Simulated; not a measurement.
RbH (Fm-3m, No. 225): the end point of a relaxation with DFT, PAW plane waves, r2scan.

```
CELL_PARAMETERS angstrom
6.00216 0.00000 0.00000
0.00000 6.00216 0.00000
0.00000 0.00000 6.00216
ATOMIC_POSITIONS crystal
Rb 0.00000 0.00000 0.00000
H 0.50000 0.00000 0.00000
Rb 0.00000 0.50000 0.50000
H 0.50000 0.50000 0.50000
Rb 0.50000 0.00000 0.50000
H 0.00000 0.00000 0.50000
Rb 0.50000 0.50000 0.00000
H 0.00000 0.50000 0.00000
```

Question: What will a map of the projected electrostatic potential along [001] show? Computed as the sum of neutral-atom potentials (tabulated electron scattering factors, B = 0.5 Å²) projected along the beam and smoothed by 0.25 Å; brighter is more positive.

Answer: The columns repeat on a square net with a repeat of 3.00 Å (plane group p4mm). All columns are alike (Rb + H). The shortest distance between visible columns is 3.00 Å in projection. Along the beam the structure repeats every 6.00 Å (by the cell; the image doesn't show it).

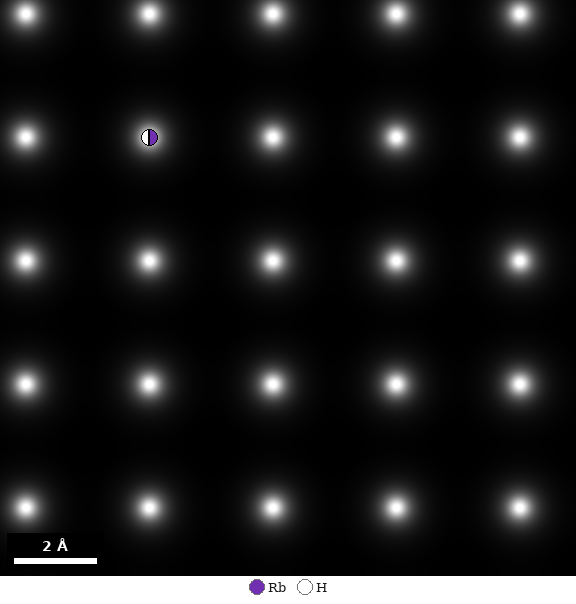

The simulated image, with the columns of the model marked in one corner.

Question: What mean inner potential do neutral atoms give for this crystal?

Answer: About 11 V (the sum of the forward scattering factors over the cell volume; bonding usually lowers the true value).

Run time: the run behind this (2 atoms in its input) needed 7.9 s of wall time on 2 threads of Arm Neoverse V2. Launch command: `dft run input.yaml --threads 2 --pin off --max-ram 3584MiB --backend cpu --events-out ev --progress --plain --runs-dir out`. The host was shared with other jobs. The program was a development build.
